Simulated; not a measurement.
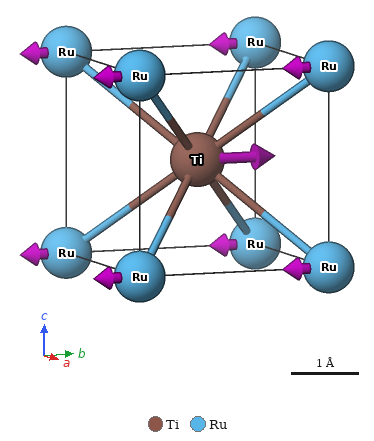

The lowest optical mode of a crystal of TiRu, space group Pm-3m (No. 221), at the zone centre. The purple arrows are the displacements of the atoms (eigenvector over the root of the mass), of arbitrary overall length and sign. Style: ball-and-stick. Shown: the cell of the calculation, slightly off an axis.

Theory: DFT r2SCAN, scalar-relativistic, plane waves, PAW.

Input
```yaml
crystal:
  lattice:
    - [3.0663182898, 0.0, 0.0]
    - [0.0, 3.0663182898, 0.0]
    - [0.0, 0.0, 3.0663182898]
  atoms:
    - { symbol: Ti, position: [0.5, 0.5, 0.5] }
    - { symbol: Ru, position: [0.0, 0.0, 0.0] }
basis:
  ecutwfc: 500
kpoints:
  mp_grid: { grid: [14, 14, 14] }
hamiltonian:
  xc: r2scan
scf:
  occupations: { method: fermi_dirac, width: 0.15 }
output:
  eigenvalues: true
phonons:
  method: dfpt
  eigenvectors: true
```

The frequencies depend somewhat on the k-mesh and the smearing.

Question: Is this crystal at a minimum with respect to the drawn distortion?

Answer: Yes: this softest mode has a real frequency, and so have all others here. That speaks for this wave vector alone: the rest of the zone isn't judged here. This is the T₁u mode (triply degenerate; one member of the set is drawn) at 226 cm⁻¹, the only optical level, infrared-active by symmetry. The Ti sublattice moves against the Ru sublattice, along b; the kinetic energy is shared as Ti 68 %, Ru 32 %. In this calculation the crystal has no gap, so free carriers would screen its infrared response.

Time and hardware: the r2SCAN phonon run behind this took 6.2 min of wall time on one thread (processor not recorded). The program was a development build.
